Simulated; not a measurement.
This input was run:

```
crystal:
  lattice:
    - [0.0, 4.0910612951, 4.2480470632]
    - [2.3808780425, 0.0, 4.2480470632]
    - [2.3808780425, 4.0910612951, 0.0]
  atoms:
    - { symbol: Ti, position: [0.75, 0.75, 0.75] }
    - { symbol: Ti, position: [0.5, 0.5, 0.5] }
    - { symbol: Si, position: [0.0861670623, 0.4138329377, 0.0861670623] }
    - { symbol: Si, position: [0.4138329377, 0.0861670623, 0.4138329377] }
    - { symbol: Si, position: [0.1638329377, 0.8361670623, 0.1638329377] }
    - { symbol: Si, position: [0.8361670623, 0.1638329377, 0.8361670623] }
basis:
  ecutwfc: 420
kpoints:
  mp_grid: { grid: [10, 10, 10] }
  band_path:
    path:
      - [[0.0, 0.0, 0.0], [0.5, 0.0, 0.5], [1.0, 0.5, 0.5], [0.5, 0.5, 0.0], [0.0, 0.0, 0.0], [0.0, 0.4132025, 0.4132025]]
      - [[1.0, 0.5867975, 0.5867975], [1.0, 0.5, 0.5]]
      - [[0.5, 0.0, 0.5], [0.5, 0.24385752, 0.74385752]]
      - [[0.5, 0.75614248, 0.25614248], [0.5, 0.5, 0.0]]
    npoints: 14
hamiltonian:
  xc: pbesol
scf:
  occupations: { method: gaussian, width: 0.1 }
  n_extra_bands: 15
output:
  forces: true
  stress: true
  eigenvalues: true
  populations: true
  dos: { projected: true, de: 0.02, nscf_kmesh: { grid: [15, 15, 15] } }
  bader: true
  write_density: true
  write_potential: true
  elf: true
  volumetric_format: npy
```

Launched with:
```bash
dft run input.yaml --threads 1 --pin off --max-ram 2560MiB --backend cpu --events-out ev --progress --plain --runs-dir out
```

What will the band structure and density of states look like? The path is Γ–Y–T–Z–Γ–Σ0|U0–T|Y–C0|A0–Z.

A metal: 4 bands cross the Fermi level along this path. Bands cross the Fermi level on Γ–Y, Z–Γ, Γ–Σ0 and U0–T, and not on Y–T, T–Z, Y–C0 and A0–Z. At Z the nearest levels lie 1.01 eV below and 0.77 eV above the Fermi level. The density of states at the Fermi level is about 2.2 per eV and cell (mean within 0.25 eV), or 0.36 per atom.

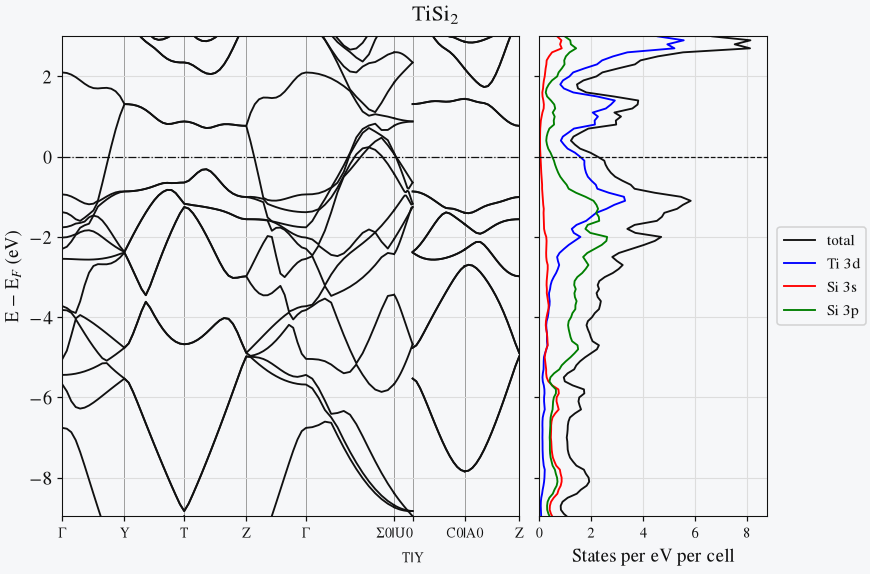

Band structure and density of states. Energies are counted from the Fermi level. The partial curves are projected on Löwdin-orthogonalised atomic shells.
